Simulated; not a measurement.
Structure data:

```
W
1.0
     3.28052    0.00000    0.00000
     0.00000    3.28052    0.00000
     0.00000    0.00000    3.06063
W
2
Direct
  0.00000 0.00000 0.00000
  0.50000 0.50000 0.50000
```

**Say what kind of structure these coordinates give.**

The element is tungsten. Space group I4/mmm (No. 139), lattice body-centred tetragonal. The cell holds two atoms.

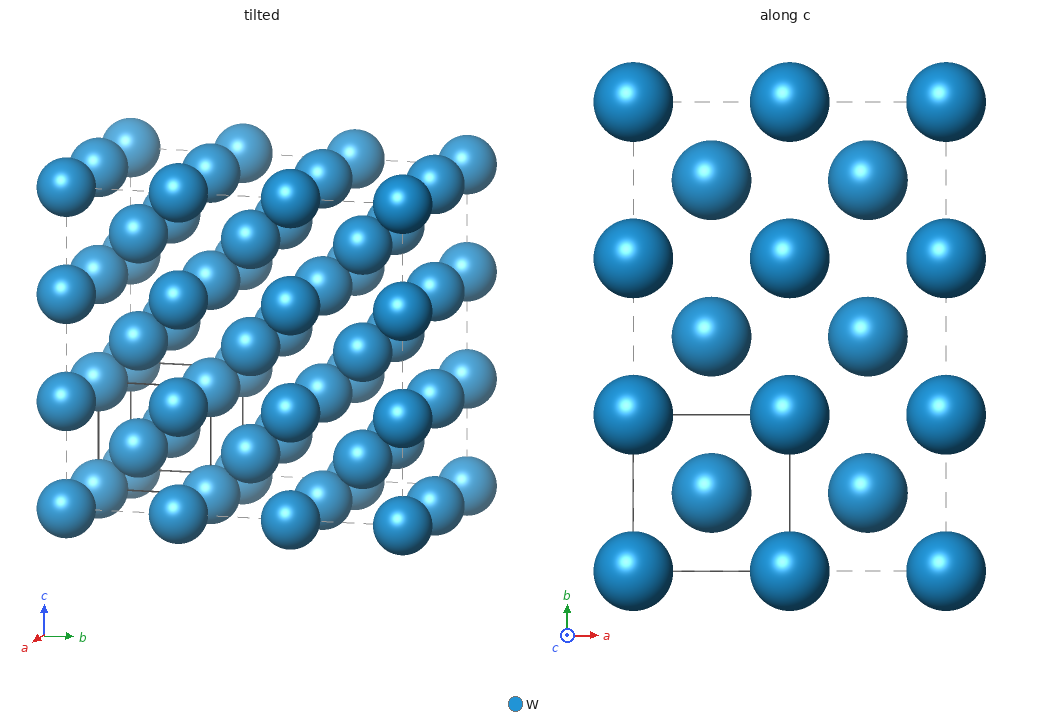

Shown here is a spheres-only view of the crystal, taken slightly off an axis and along the c axis. The picture spans 2×3×3 cells, one conventional unit cell being drawn with solid lines.

The cell started as a structure as deposited in the Crystallography Open Database. The cell was then strained or its atoms displaced on purpose. A calculation with the program used it as input.

At this level of theory the run's own cell isn't at rest (stretched, at -14 GPa), so its distances can differ from those at equilibrium, the more so the softer the solid.

Run time: a run of the PBEsol single point behind this took 1.6 s of wall time on 2 threads of Arm Neoverse V2, with a peak memory of 0.32 GiB. The host was shared with other jobs. The program was a development build.
